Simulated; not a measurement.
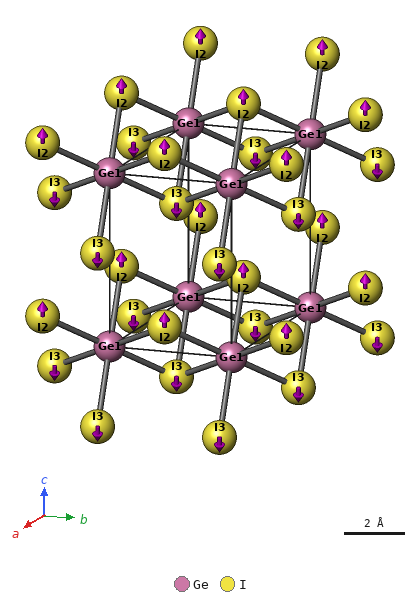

A symmetric starting cell of GeI2. The purple arrows show how the atoms are displaced (without the part that the change of the cell carries along), magnified 3 times. Besides, the cell is strained by +7.5 % along c and −1.5 % across it (volume +4.4 %). Style: ball-and-stick. Shown: the cell of the calculation, from a free direction.

Method: DFT r2SCAN, scalar-relativistic, plane waves, PAW. (plane-wave cutoff 500 eV; k-point mesh 9 × 9 × 4; occupations gaussian; smearing width 0.02 eV; no spin polarisation)

Describe the displacements and the computed response.

Answer. The I atoms are displaced by 0.20 Å relative to the cell: I2 0.20 Å along +c. No relaxation follows. The starting cell wasn't computed here and needn't be at equilibrium, so the pressure needn't be due to the change alone. The pressure is −0.8 GPa (not all of it need come from the change, since the unchanged cell can be under pressure at this level too). The principal stresses (compression positive) are −4.2 GPa along c and 0.9 GPa across it. The largest forces, 0.95 eV/Å, act on I2 and I3; on I2 it points along −c. The forces point straight back along the displacements (cosine −1.00). Near-neighbour distances before and after: Ge–I 2.927 → 3.101 Å. The space group stays P-3m1 (No. 164).

Run time: the r2SCAN single point behind this (3 atoms in its input) took 38 s on one thread (processor not recorded). The command was `dft run input.yaml --threads 1 --pin off --max-ram 1331MiB --backend cpu --events-out ev --progress --plain --runs-dir out`. The program was a development build.
